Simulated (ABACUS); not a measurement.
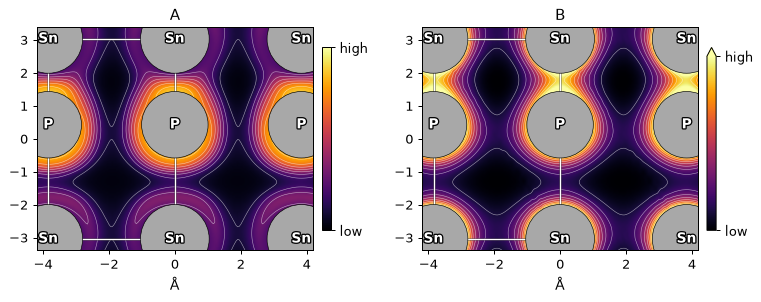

SnP: 2 fields on the (100) plane of the conventional cell, with unlabelled colour scales. Grey discs cover the atomic cores.

Space group I4mm; a structure from a database of computed crystals, not necessarily the ambient phase.

All numbers below come from Kohn-Sham DFT of a periodic cell, PBE, PseudoDojo NC SR 0.4.1 PBE standard in ABACUS.

Match the panels to the quantities (electron localisation function and valence pseudo-density).

Answer. Panel A: electron localisation function. Panel B: valence pseudo-density. From the grid: Sn–P (2.61 Å): ρ is about 0.44 e/Å³ halfway; the ELF peaks at about 0.90 in the valence shell of P, 0.9 Å from its nucleus, and is about 0.65 at the midpoint.

Run time: the PBE single point behind this (2 atoms in its input) took 71 s on 4 MPI ranks of Intel Xeon Platinum 8259CL (Skylake/Cascade Lake). The command was `OMP_NUM_THREADS=1 mpirun -np 4 abacus > log`. The host was shared, so the time is rough.
